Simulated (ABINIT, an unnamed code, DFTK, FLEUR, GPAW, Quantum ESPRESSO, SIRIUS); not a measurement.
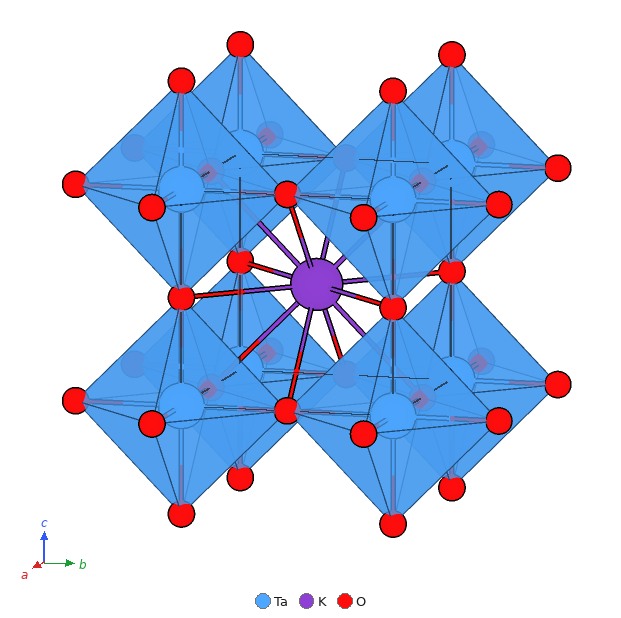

KTaO3, cubic perovskite, space group Pm-3m (No. 221), a = 3.988 Å, b = 3.988 Å, c = 3.988 Å, α = 90.00°, β = 90.00°, γ = 90.00° (12.69 Å³/atom). The crystal in a polyhedral representation, seen slightly off an axis. Thin lines show the conventional unit cell, with boundary atoms drawn in all their periodic places. Some atoms of the next cells are drawn as well. The cell is a measured structure from the Crystallography Open Database.

The cell was scaled uniformly, at fixed shape and fractional positions, in eight programs or potential sets. Alike in all runs: functional PBE; k mesh 7 × 7 × 7 on the run's cell of 5 atoms; occupations fermi-dirac, width 0.05 eV; no spin polarisation; no spin-orbit coupling.

Energies from unnamed-code LAPW (all-electron):

| volume (Å³/atom) | E − E(lowest point) (meV/atom) |
| --- | --- |
| 11.927 | 65.00 |
| 12.180 | 37.16 |
| 12.434 | 17.59 |
| 12.688 | 5.45 |
| 12.942 | 0.00 |
| 13.196 | 0.56 |
| 13.449 | 6.52 |

What equilibrium volume and bulk modulus do these points give?

Answer. V0 = 13.04 Å³/atom (a0 = 4.025 Å), B0 = 187 GPa and B0′ = 4.4. V0 lies 2.8 % above the volume of the cell as given.

The same fit in all programs:

| program | V0 (Å³/atom) | a0 (Å) | B0 (GPa) | B0′ |
| --- | --- | --- | --- | --- |
| unnamed-code LAPW (all-electron) | 13.04 | 4.025 | 187 | 4.4 |
| FLEUR (all-electron) | 13.05 | 4.025 | 186 | 4.4 |
| Quantum ESPRESSO (SSSP 1.3 efficiency) | 13.04 | 4.025 | 189 | 4.5 |
| DFTK (PseudoDojo 0.4.1 standard) | 12.97 | 4.018 | 188 | 4.4 |
| ABINIT (JTH PAW PBE v2.0) | ? | ? | ? | ? |
| unnamed code (unnamed-code PAW soft_1) | 13.02 | 4.023 | 189 | 4.5 |
| SIRIUS (PseudoDojo 0.4.1 standard) | 12.97 | 4.018 | 188 | 4.4 |
| GPAW (PAW data 1.2.1) | 13.09 | 4.030 | 188 | 4.5 |

Estimate the row of ABINIT (JTH PAW PBE v2.0).

Answer. V0 = 13.06 Å³/atom, a0 = 4.027 Å, B0 = 188 GPa and B0′ = 4.5. The other rows span 12.97 to 13.09 Å³/atom and 186 to 189 GPa.

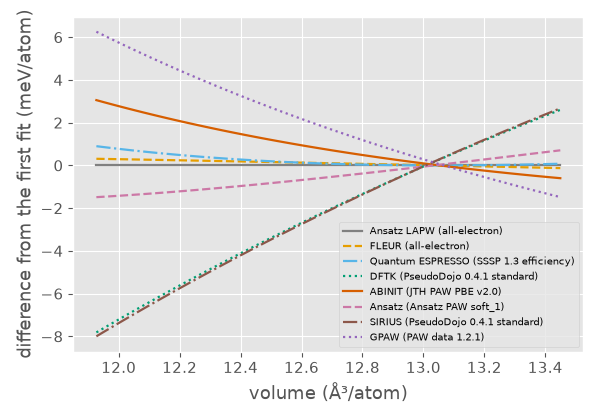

Each fitted curve, counted from its own minimum, less that of unnamed-code LAPW (all-electron). With one functional throughout, the spread comes from potentials, basis sets and numerical settings; B0′ is uncertain by a few tenths over so narrow a range.

Notes on single rows: FLEUR (all-electron): the cutoff is high for the widest sphere, where the basis turns nearly dependent and energies can drift low.

Caveat: spin-orbit coupling is left out, which matters for Ta, if less for volumes and forces than for levels.

Wall-clock times with 5 atoms in the input, where recorded: PBE equation of state in the unnamed code (2 runs), 10 to 89 s each on 1 to 4 threads. They ran on various Arm Neoverse and Intel Xeon processors. The hosts were shared, so the times are rough. The unnamed code was a development build. The version of Quantum ESPRESSO was 7.5.
